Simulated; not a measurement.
Input

```
crystal:
  lattice:
    - [2.8362844919, 0.0, 0.0]
    - [-1.4181422459, 2.4562944223, 0.0]
    - [0.0, 0.0, 39.9748362738]
  atoms:
    - { symbol: Al, position: [0.3333333333, 0.6666666667, 0.2126337664] }
    - { symbol: Al, position: [0.0, 0.0, 0.2709338767] }
    - { symbol: Al, position: [0.6666666667, 0.3333333333, 0.329233987] }
    - { symbol: Al, position: [0.0, 0.0, 0.3875340974] }
    - { symbol: Al, position: [0.3333333333, 0.6666666667, 0.4458342076] }
    - { symbol: Al, position: [0.0, 0.0, 0.5035201778] }
    - { symbol: Al, position: [0.6666666667, 0.3333333333, 0.5614996803] }
    - { symbol: Al, position: [0.0, 0.0, 0.6197912003] }
    - { symbol: Al, position: [0.3333333333, 0.6666666667, 0.6776229419] }
    - { symbol: Al, position: [0.0, 0.0, 0.7366719068] }
    - { symbol: O, position: [0.0, 0.0, 0.7837014928] }
basis:
  ecutwfc: 420
kpoints:
  mp_grid: { grid: [12, 12, 1] }
hamiltonian:
  xc: pbesol
scf:
  occupations: { method: gaussian, width: 0.1 }
output:
  forces: true
  eigenvalues: true
  write_density: true
  write_potential: true
  elf: true
  volumetric_format: npy
relax:
  adjacent_minimum: "off"
  f_tol: 0.03
  max_steps: 70
  constraints: [{ sites: [0, 1, 2, 3, 4] }]
efield:
  axis: 3
  dipole_correction: true
  ramp_width: 0.04
```

Command:

```sh
dft run input.yaml --threads 1 --pin off --max-ram 2560MiB --backend cpu --events-out ev --progress --plain --runs-dir out
```

The fields are those of the relaxed geometry.

Theory: DFT PBEsol, scalar-relativistic, plane waves, PAW.

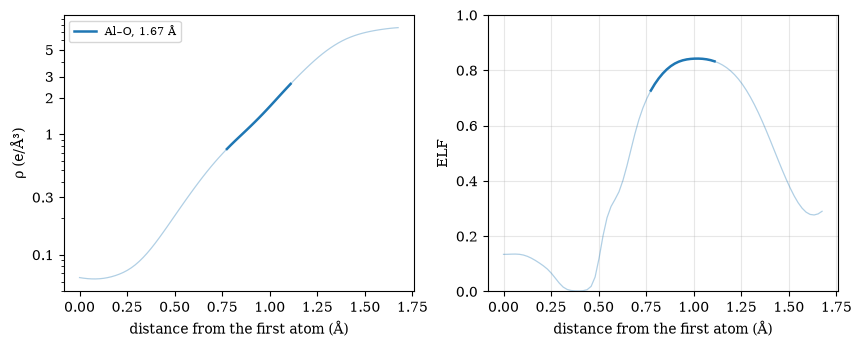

Al10O (slab). Valence electron density and ELF along straight lines between neighbouring atoms. Thin, pale parts lie inside the atomic spheres.

Core electrons are frozen (PAW), and the valence fields are smoothed inside the atomic spheres.

**What can be read from the curves?**

Al–O (1.67 Å): the density is about 0.94 e/Å³ at the midpoint; the ELF peaks at about 0.85 in the valence shell of O, 0.6 Å from its nucleus, and is about 0.80 at the midpoint.

Time and hardware: the PBEsol relaxation behind this (11 atoms in its input) took 3.2 min of wall time on one thread of Arm Neoverse N1, with a peak memory of 0.47 GiB. The host was shared, and the program was a development build.
